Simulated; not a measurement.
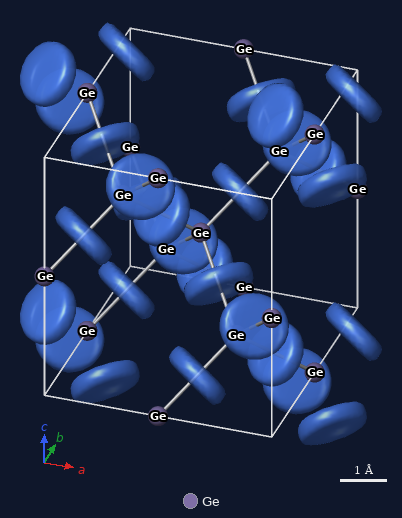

The picture shows: Ge. Isosurface of the ELF at 0.6 (blue), seen at an oblique angle. Core shells and regions of very low density are left out. Sticks mark near contacts.

Space group Fddd; changed on purpose from its base cell (strain +0.0750 x Voigt [1, -1, 0, 0, 0, 0], atoms carried along).

All numbers below come from DFT PBEsol, scalar-relativistic, plane waves, PAW.

In a PAW calculation such maps are meaningful between the atoms, not at the nuclei.

**Where are the electrons localised?**

The ELF exceeds this value in 16 regions between bonded Ge–Ge atoms, counted in one cell of 8 atoms. Regions shared between cells count once. Profiles from the grid: Ge–Ge (2.45 Å): the ELF peaks at about 0.75 between the atoms.

**Metal or insulator at this level of theory?**

It has no gap at the Fermi level in this calculation.

Time and hardware: the PBEsol single point behind this (2 atoms in its input) took 18 s of wall time on one thread of Intel Xeon at 2.7 GHz, with a peak memory of 0.55 GiB. The host was shared, so the time is rough. The program was a development build.
